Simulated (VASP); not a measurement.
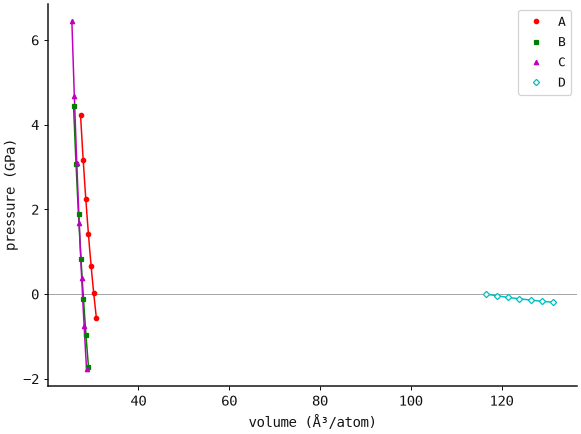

The plot gives the computed pressure against volume, with one curve for each element, for Br, Cs, Sb and Sn (all in space group I4/mmm (No. 139)). The labels are replaced by letters.

Calculation (VASP 6.6.1): plane-wave DFT, no spin polarisation; energies at scaled volumes of the given cell, shape and fractions fixed, counted from the fit's minimum, third-order Birch-Murnaghan fit. Level: PBE.

- occupations: Fermi–Dirac
- smearing width: 0.05 eV
- potentials: VASP PAW PBE potentials, recommended
- wave cutoff: 520 eV

Question: Which letter stands for which compound?

Answer: A: Br; B: Sn; C: Sb; D: Cs.

Note: the fit and the printed pressures may not fully agree, or the minimum may lie near the end of the range (Cs); the atomic fractions, and in a volume scan the shape, are frozen while scaling, which makes layered, chain and framework solids too stiff.

Wall-clock times: PBE single point (4 runs), 15 to 89 s each; PBE equation of state (26 runs), 8.2 s to 10 min each. They ran on one MPI rank of various AMD EPYC and Intel Xeon processors. Each time covers all that its run computed. The hosts were shared with other jobs.
